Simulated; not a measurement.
Consider MoS2.

Input file:

```
crystal:
  lattice:
    - [1.6539442536, 0.95490516, 5.3470241567]
    - [-1.6539442536, 0.95490516, 5.3470241567]
    - [0.0, -1.90981032, 5.3470241567]
  atoms:
    - { symbol: Mo, position: [0.0, 0.0, 0.0] }
    - { symbol: S, position: [0.7563304588, 0.7563304588, 0.7563304588] }
    - { symbol: S, position: [0.2436695412, 0.2436695412, 0.2436695412] }
basis:
  ecutwfc: 420
kpoints:
  mp_grid: { grid: [18, 18, 18] }
hamiltonian:
  xc: pbe
  dispersion: d3bj
scf:
  occupations: { method: gaussian, width: 0.15 }
output:
  forces: true
  stress: true
  eigenvalues: true
  write_density: true
  write_potential: true
  elf: true
  volumetric_format: npy
```

Run with:

```sh
dft run input.yaml --threads 1 --pin off --max-ram 2560MiB --backend cpu --events-out ev --progress --plain --runs-dir out
```

Below, planes, directions and counts refer to the conventional cell (a = 3.31 Å, b = 3.31 Å, c = 16.04 Å, α = 90.00°, β = 90.00°, γ = 120.00°).

Space group R-3m; not relaxed (largest force 0.8 eV/Å); computed pressure about 3 GPa in this cell; computed without spin polarisation.

The calculation used DFT PBE+D3(BJ), scalar-relativistic, plane waves, PAW.

Question: What can the converged valence pseudo-density and electron localisation function tell about the bonding?

Answer: Mo–S (2.39 Å): ρ is about 0.59 e/Å³ halfway; the ELF peaks at about 0.85 in the valence shell of S, 0.8 Å from its nucleus, and is about 0.40 at the midpoint.

Question: Metal or insulator at this level of theory?

Answer: It has no gap at the Fermi level in this calculation; for some compounds with open d or f shells that is a failure of the functional, or of the magnetic order tried, and not a property.

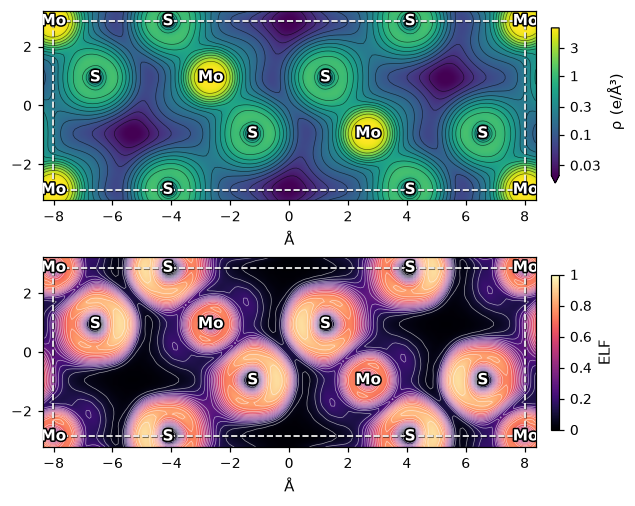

Computed valence pseudo-density and electron localisation function on the (110) plane of the conventional cell, in this order. 

The density is the valence pseudo-density of a PAW calculation; it isn't the true density close to the nuclei.

Run time: the PBE+D3(BJ) single point behind this (3 atoms in its input) took 10 s of wall time on one thread of AMD EPYC 9R45 (Zen 5), with a peak memory of 0.7 GiB. The host was shared, and the program was a development build.
